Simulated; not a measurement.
```cif
data_structure
_symmetry_space_group_name_H-M 'P 1'
_symmetry_Int_Tables_number 1
_cell_length_a 2.6895
_cell_length_b 2.6895
_cell_length_c 4.2519
_cell_angle_alpha 90.000
_cell_angle_beta 90.000
_cell_angle_gamma 120.000
_cell_volume 26.64
loop_
_atom_site_label
_atom_site_type_symbol
_atom_site_fract_x
_atom_site_fract_y
_atom_site_fract_z
_atom_site_occupancy
Ru1 Ru 0.33333 0.66667 0.25000 1
Ru2 Ru 0.66667 0.33333 0.75000 1
```

Space group P6₃/mmc; computed without spin polarisation.

Method: DFT PBEsol, scalar-relativistic, plane waves, PAW.

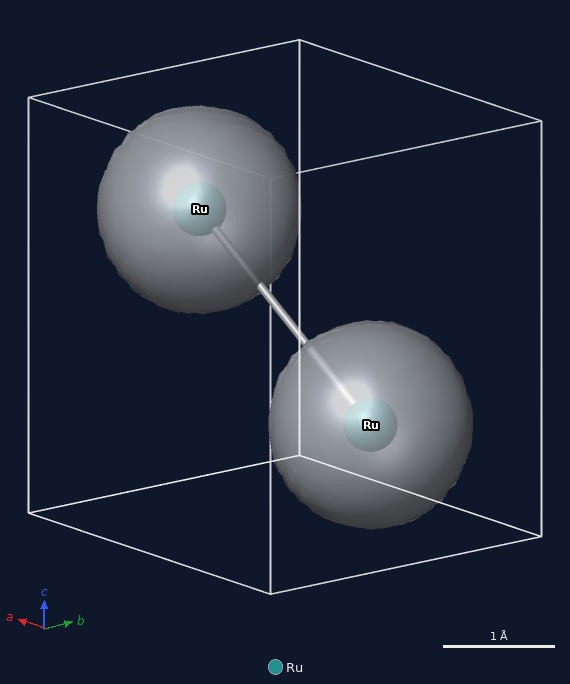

Ru. Isosurface of the valence charge density (pseudo) at 1 e/Å³ (grey), seen at an oblique angle. Sticks mark near contacts.

Q: Which contacts does the surface bridge?

A: At this value the density breaks into separate islands; it holds about 75 % of the electrons treated as valence (semicore included). It bridges none of the near contacts. It is pinched off along the sampled Ru–Ru (2.63 Å) and Ru–Ru (2.69 Å) contacts. On the grid the lowest density along these lines, outside the cores, is 0.44 e/Å³ (Ru–Ru, 2.63 Å) and 0.4 e/Å³ (Ru–Ru, 2.69 Å).

A run of the PBEsol single point behind this (2 atoms in its input) took 21 s (wall time) on 2 threads of AMD EPYC (Zen 3), with a peak memory of 0.5 GiB. The command was `dft run input.yaml --threads 2 --pin off --max-ram 5120MiB --backend cpu --events-out ev --progress --plain --runs-dir out`. The host was shared, so the time is rough. The program was a development build.
